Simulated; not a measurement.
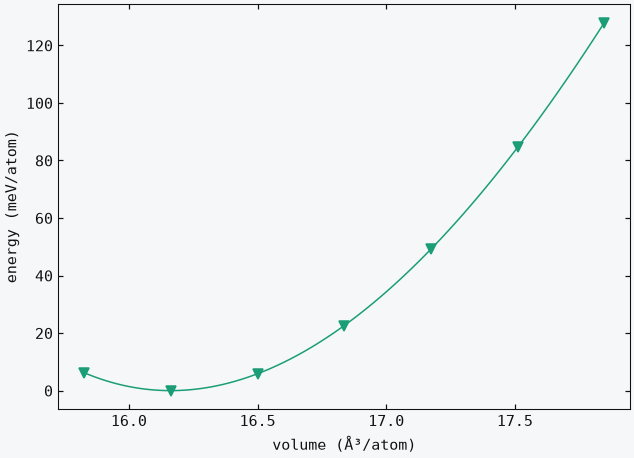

The plot gives the computed energy against volume for TaW, space group Cmmm (No. 65).

The given structure:
```
CELL_PARAMETERS angstrom
1.61413 -2.30703 0.00000
1.61413 2.30703 0.00000
0.00000 0.00000 4.52140
ATOMIC_POSITIONS crystal
W 0.50000 0.50000 0.50000
Ta 0.00000 0.00000 0.00000
```

How it was computed, with an electronic-structure code: plane-wave DFT, no spin polarisation; energies at scaled volumes of the given cell, shape and fractions fixed, counted from the fit's minimum, third-order Birch-Murnaghan fit. Level: LDA.

k mesh 10×10×6; occupations Fermi–Dirac; smearing width 0.05 eV; potentials built-in PAW; wave cutoff 420 eV; density cutoff 1680 eV.

From this curve and the settings, what does the calculation give for the pressure at the same points?

The pressure falls from 6.00 GPa at volume 15.83 Å³/atom to −22.36 GPa at 17.85 Å³/atom, and changes sign near 16.16 Å³/atom.

| volume (Å³/atom) | pressure (GPa) |
| --- | --- |
| 15.83 | 6.00 |
| 16.16 | −0.02 |
| 16.50 | −5.46 |
| 16.84 | −10.38 |
| 17.17 | −14.81 |
| 17.51 | −18.79 |
| 17.85 | −22.36 |

Note: the atomic fractions, and in a volume scan the shape, are frozen while scaling, which makes layered, chain and framework solids too stiff.

Cost: the LDA equation of state behind this (2 atoms in its input) needed 13 s of wall time on 2 threads of Intel Xeon Platinum 8375C (Ice Lake). The host was shared, so the time is rough. The program was a development build.
